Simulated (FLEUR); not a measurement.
## NiHg: 7 runs along one coordinate

System: NiHg (P4/mmm, 2 atoms in the cell).
Method: Kohn-Sham DFT of a periodic cell, PBE, all-electron, spin-polarised (FLEUR MaX-R8.1 (later development tree)).

The 7 runs differ only in the geometry, by an even scaling of the cell at fixed fractional positions. The structure derives from an entry of the Crystallography Open Database.

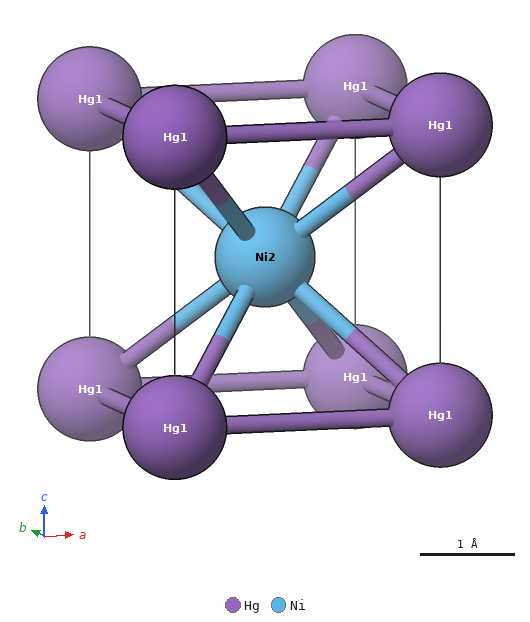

Figure 1. The structure of run 4 (ball-and-stick view of the cell of the calculation, seen slightly off an axis; atoms are numbered from 1 in the order of the input).

### Input of run 4
```
<?xml version="1.0" encoding="UTF-8" standalone="no"?>
<fleurInput fleurInputVersion="0.39">
   <comment>
      NiHg                                                                                                
   </comment>
   <calculationSetup>
      <cutoffs Kmax="4.39" Gmax="13.6" GmaxXC="13.6" numbands="0"/>
      <scfLoop itmax="60" minDistance="0.00001" maxIterBroyd="15" imix="Anderson" alpha="0.05" precondParam="0.0" spinf="2.0" sdNocoIR="T"/>
      <coreElectrons ctail="T" frcor="F" kcrel="0" coretail_lmax="0"/>
      <xcFunctional name="pbe" relativisticCorrections="F"/>
      <magnetism jspins="2"/>
      <soc l_soc="F" theta="0.0" phi="0.0" spav="F"/>
      <expertModes spex="0" secvar="F"/>
      <geometryOptimization l_f="T" forcealpha="1.0" forcemix="BFGS" epsdisp="0.0005" epsforce="0.0002"/>
      <ldaU l_linMix="F" mixParam="0.05" spinf="1.0"/>
   </calculationSetup>
   <cell>
      <bzIntegration valenceElectrons="38.0" mode="hist" fermiSmearingEnergy="0.00183747">
         <kPointListSelection listName="default-1"/>
         <!-- k-points included here -->
         <xi:include xmlns:xi="http://www.w3.org/2001/XInclude" href="kpts.xml"> </xi:include>
      </bzIntegration>
      <!-- symmetry operations included here -->
      <xi:include xmlns:xi="http://www.w3.org/2001/XInclude" href="sym.xml"> </xi:include>
      <bulkLattice scale="1.0">
         <bravaisMatrix>
            <row-1>    5.6389250237502822     0.0000000000000000     0.0000000000000000</row-1>
            <row-2>    0.0000000000000000     5.6389250237502822     0.0000000000000000</row-2>
            <row-3>    0.0000000000000000     0.0000000000000000     5.9337400312439996</row-3>
         </bravaisMatrix>
      </bulkLattice>
   </cell>
   <atomSpecies>
      <species name="Mercury (Hg)" element="Hg" atomicNumber="80">
         <mtSphere radius="2.23" gridPoints="761" logIncrement="0.017"/>
         <atomicCutoffs lmax="9" lnonsphr="7"/>
         <electronConfig flipSpins="F">
            <coreConfig>(1s1/2) (2s1/2) (2p1/2) (2p3/2) (3s1/2) (3p1/2) (3p3/2) (4s1/2) (3d3/2) (3d5/2) (4p1/2) (4p3/2) (4d3/2) (4d5/2) (4f5/2) (4f7/2)</coreConfig>
            <valenceConfig>(5s1/2) (5p1/2) (5p3/2) (6s1/2) (5d3/2) (5d5/2)</valenceConfig>
         </electronConfig>
         <energyParameters s="6" p="6" d="5" f="5"/>
         <lo type="SCLO" l="0" n="5" eDeriv="0"/>
         <lo type="SCLO" l="1" n="5" eDeriv="0"/>
         <lo type="SCLO" l="1" n="5" eDeriv="1"/>
         <lo type="SCLO" l="2" n="5" eDeriv="2"/>
         <lo type="SCLO" l="3" n="5" eDeriv="2"/>
      </species>
      <species name="Nickel (Ni1.001" element="Ni" atomicNumber="28">
         <mtSphere radius="2.23" gridPoints="761" logIncrement="0.016"/>
         <atomicCutoffs lmax="9" lnonsphr="7"/>
         <electronConfig flipSpins="F">
            <coreConfig>(1s1/2) (2s1/2) (2p1/2) (2p3/2)</coreConfig>
            <valenceConfig>(3s1/2) (3p1/2) (3p3/2) (4s1/2) (3d3/2) (3d5/2)</valenceConfig>
            <stateOccupation state="(3d3/2)" spinUp="1.6" spinDown="1.6"/>
            <stateOccupation state="(3d5/2)" spinUp="2.9005" spinDown="1.8995"/>
         </electronConfig>
         <energyParameters s="4" p="4" d="3" f="4"/>
         <lo type="SCLO" l="0" n="3" eDeriv="0"/>
         <lo type="SCLO" l="1" n="3" eDeriv="0"/>
         <lo type="SCLO" l="1" n="3" eDeriv="1"/>
         <lo type="SCLO" l="2" n="3" eDeriv="2"/>
         <lo type="SCLO" l="3" n="4" eDeriv="2"/>
      </species>
   </atomSpecies>
   <atomGroups>
      <atomGroup species="Mercury (Hg)">
         <relPos label="                   1">.0000000000 .0000000000 .0000000000</relPos>
         <force calculate="T" relaxXYZ="TTT"/>
      </atomGroup>
      <atomGroup species="Nickel (Ni1.001">
         <relPos label="                   2">1.000/2.000 1.000/2.000 1.000/2.000</relPos>
         <force calculate="T" relaxXYZ="TTT"/>
      </atomGroup>
   </atomGroups>
   <output dos="F" band="F" slice="F">
      <checks vchk="F" cdinf="F"/>
      <bandDOS minEnergy="-.5*Htr" maxEnergy="0.5*Htr" sigma="0.015" storeEVData="T"/>
      <vacuumDOS vacdos="F" integ="F" star="F" nstars="0" locx1="0.0" locy1="0.0" locx2="0.0" locy2="0.0" nstm="0" tworkf="0.0"/>
      <unfoldingBand unfoldBand="F" supercellX="1" supercellY="1" supercellZ="1"/>
      <plotting iplot="0" polar="F">
         <plot TwoD="T" vec1="  1.0  0.0  0.0" vec2="  0.0  1.0  0.0" vec3="  0.0  0.0  1.0" zero="  0.0  0.0  0.0" file="plot"/>
      </plotting>
      <chargeDensitySlicing numkpt="0" minEigenval="0.0" maxEigenval="0.0" nnne="0" pallst="F"/>
      <specialOutput eonly="F"/>
      <moessbauerParams electricFieldGradient="T" isomerShift="T" coreHyperfine="T" valenceHyperfine="T"/>
      <magneticCircularDichroism mcd="F" energyLo="-10.0" energyUp="0.0"/>
   </output>
  <!-- We include the file relax.xml here to enable relaxations (see documentation) -->
  <xi:include xmlns:xi="http://www.w3.org/2001/XInclude" href="relax.xml"> <xi:fallback/> </xi:include>
</fleurInput>
```

Command:
```bash
inpgen -f crystal.txt -profile fastHighL; fleur_MPI
```

Lattice vectors (Å) and fractional positions of run 4:
```
   2.983991    0.000000    0.000000
   0.000000    2.983991    0.000000
   0.000000    0.000000    3.140000
Hg  0.000000  0.000000  0.000000
Ni  0.500000  0.500000  0.500000
```

Run 2 has the same physical settings and fractional positions; its lattice vectors (Å) are:
```
   2.943661    0.000000    0.000000
   0.000000    2.943661    0.000000
   0.000000    0.000000    3.097562
```

### Results, with one run withheld

| run | volume per atom (Å³) | free energy per atom, from the lowest run given (meV) |
| --- | --- | --- |
| 1 | 13.141 | 200.35 |
| 2 | 13.420 | ? |
| 3 | 13.700 | 102.11 |
| 4 | 13.980 | 66.05 |
| 5 | 14.259 | 37.59 |
| 6 | 14.539 | 15.79 |
| 7 | 14.818 | 0.00 |

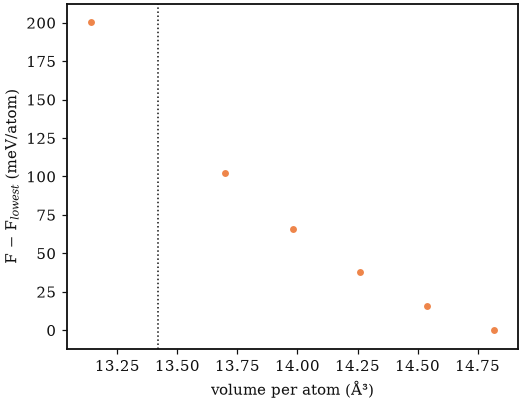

Figure 2. Free energy per atom of the runs given; the dotted line marks run 2.

Fit the runs given and predict run 2.

A cubic polynomial in V^(−2/3) (the Birch–Murnaghan form), fitted to the 6 runs given, misses them by at most 0.02 meV per atom. With x = V^(−2/3) − 0.17171 Å⁻², it reads F = 57.786 + 13238 x + 6.0525e+05 x² + 2.0418e+06 x³ (meV per atom). At run 2 it gives 146.61 meV per atom, and the run itself gives 146.52. The fit has no minimum inside this range.

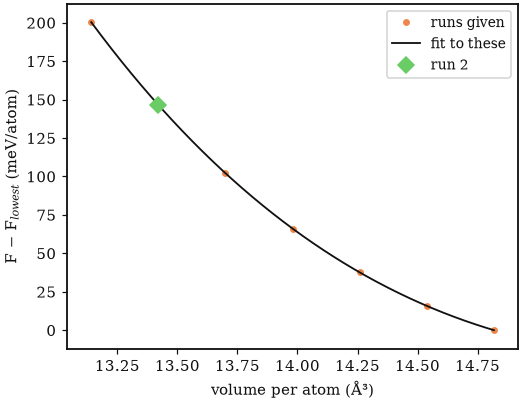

Figure 3. The fit and the withheld run.

### Output (run 2)
```
Welcome to FLEUR        (www.flapw.de)
      MaX-Release 8.1          (www.max-centre.eu)

 ========== k-point set info ==========
 Selected k-point list: default-1
 k-point list type: mesh
 9 x 9 x 9
 Number of k points: 75

 ------------Calculation Setup---------------------------
 Number of MPI-tasks      :            1
 Number of PE/node        :            1
 Number of OMP-threads    :            1
 Most efficient MPI parallelization for:
           1           3           5          15          25          75
 Additional eigenvalue parallelization possible
 Number of basis functions:          344
 Approximate size of matrices (H+S) per k-point:         0.002 GB
 --------------------------------------------------------

 Iteration:     1   Distance:      39.28610170 me/bohr^3

 Iteration:     2   Distance:      26.76754805 me/bohr^3

 Iteration:     3   Distance:      12.89500114 me/bohr^3

 Iteration:     4   Distance:      14.92528031 me/bohr^3

 Iteration:     5   Distance:       7.40089707 me/bohr^3

 Iteration:     6   Distance:       5.65614367 me/bohr^3

 Iteration:     7   Distance:       5.01345973 me/bohr^3

 Iteration:     8   Distance:       3.20600553 me/bohr^3

 Iteration:     9   Distance:       2.70121174 me/bohr^3

 Iteration:    10   Distance:       2.75110026 me/bohr^3

 Iteration:    11   Distance:       1.11408781 me/bohr^3

 Iteration:    12   Distance:       1.11691696 me/bohr^3

 Iteration:    13   Distance:       0.23434881 me/bohr^3

 Iteration:    14   Distance:       0.21499601 me/bohr^3

 Iteration:    15   Distance:       0.16633284 me/bohr^3

 Iteration:    16   Distance:       0.16002053 me/bohr^3

 Iteration:    17   Distance:       0.13253609 me/bohr^3

 Iteration:    18   Distance:       0.04377694 me/bohr^3

 Iteration:    19   Distance:       0.01978866 me/bohr^3

 Iteration:    20   Distance:       0.01462382 me/bohr^3

 Iteration:    21   Distance:       0.01640096 me/bohr^3

 Iteration:    22   Distance:       0.00768392 me/bohr^3

 Iteration:    23   Distance:       0.00813967 me/bohr^3

 Iteration:    24   Distance:       0.00292481 me/bohr^3

 Iteration:    25   Distance:       0.00015128 me/bohr^3

 Iteration:    26   Distance:       0.00061843 me/bohr^3

 Iteration:    27   Distance:       0.00002724 me/bohr^3

 Iteration:    28   Distance:       0.00000802 me/bohr^3

 ********************************************************************
 Run finished successfully
 Stop message:
   all done
 ********************************************************************
```

Notes: Spin–orbit coupling is left out, which matters for Hg.

Wall-clock times with 2 atoms in the input: PBE equation of state (6 runs), 2.3 to 3.3 min each; PBE single point, 7 min. They ran on one thread of Arm Neoverse V1. Each time covers all that its run computed. The hosts were shared, so the times are rough.
